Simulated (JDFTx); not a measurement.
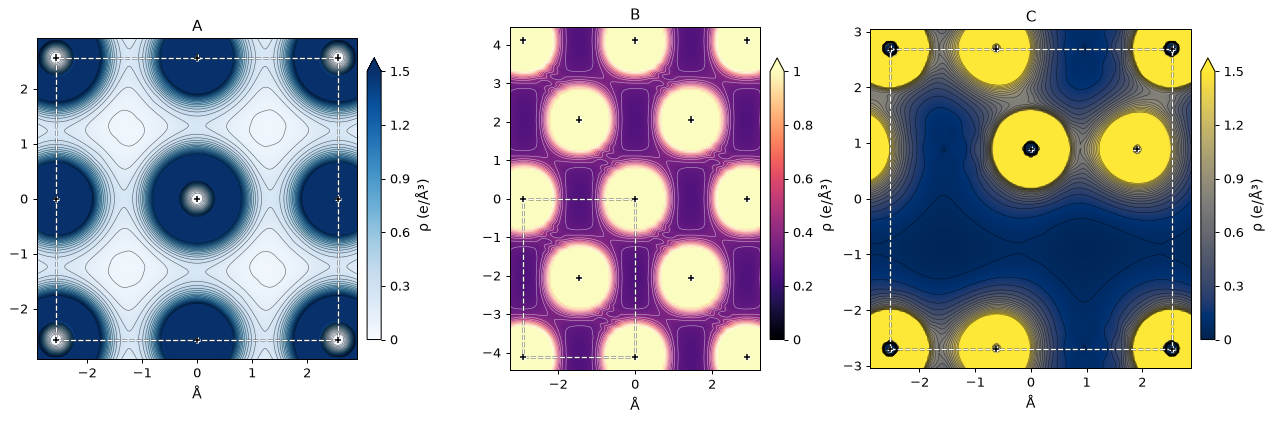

The valence charge density (pseudo) of 3 systems, each on a plane through atoms (crosses mark nuclei in the plane).

Computed with JDFTx 1.7.0 (patched build), Kohn-Sham DFT of a periodic cell, PBEsol, PseudoDojo-SR-PBEsol-0.4.1-standard.

System 1: Cr, the (11̄0) plane of the conventional cell. Space group Im-3m; a cell that goes back to a database of computed crystals (as listed there, or changed since), not necessarily the ambient phase; computed pressure about −23 GPa in this cell; spin-polarised, but the moments vanished.

```yaml
crystal:
  lattice:
    - [2.90829, 0.00000, 0.00000]
    - [0.00000, 2.90829, 0.00000]
    - [0.00000, 0.00000, 2.90829]
  atoms:
    - { symbol: Cr, position: [0.00000, 0.00000, 0.00000] }
    - { symbol: Cr, position: [0.50000, 0.50000, 0.50000] }
```

System 2: GaN, the (110) plane of the conventional cell. Space group P6₃mc; computed pressure about 15 GPa in this cell.

```xyz
4
Lattice="3.1151 0.0000 0.0000 -1.5575 2.6977 0.0000 0.0000 0.0000 5.0605" Properties=species:S:1:pos:R:3 pbc="T T T"
Ga    1.5576    0.8992    2.5303
Ga    0.0000    1.7985    0.0000
N     1.5576    0.8992    4.4280
N     0.0000    1.7985    1.8977
```

System 3: SrO, the (001) plane of the conventional cell. Space group Fm-3m.

```
Sr O
1.0
     5.13260    0.00000    0.00000
     0.00000    5.13260    0.00000
     0.00000    0.00000    5.13260
Sr O
4 4
Cartesian
  2.5663 0.0000 0.0000
  0.0000 2.5663 0.0000
  0.0000 0.0000 2.5663
  2.5663 2.5663 2.5663
  0.0000 0.0000 0.0000
  2.5663 2.5663 0.0000
  2.5663 0.0000 2.5663
  0.0000 2.5663 2.5663
```

**Match each panel to its system.**

Panel A is system 3, SrO: the plane holds Sr and O. Sr–O (2.57 Å): ρ is about 0.24 e/Å³ halfway. Panel B is system 1, Cr: the plane holds Cr. Cr–Cr (2.52 Å): ρ is about 0.35 e/Å³ halfway. Panel C is system 2, GaN: the plane holds Ga and N. Ga–N (1.90 Å): the density is about 0.81 e/Å³ at the midpoint.

Wall-clock times: PBEsol single point (2 atoms), 98 s; PBEsol equation of state (2 runs), 40 s to 2.8 min each. They ran on one thread of various Arm Neoverse and Intel Xeon processors. Launch command of the longest: `jdftx -c 1 -i GaN.in -o GaN.out`. The times give a sense of scale, and aren't a controlled comparison. The hosts were shared with other jobs, which can slow a run.
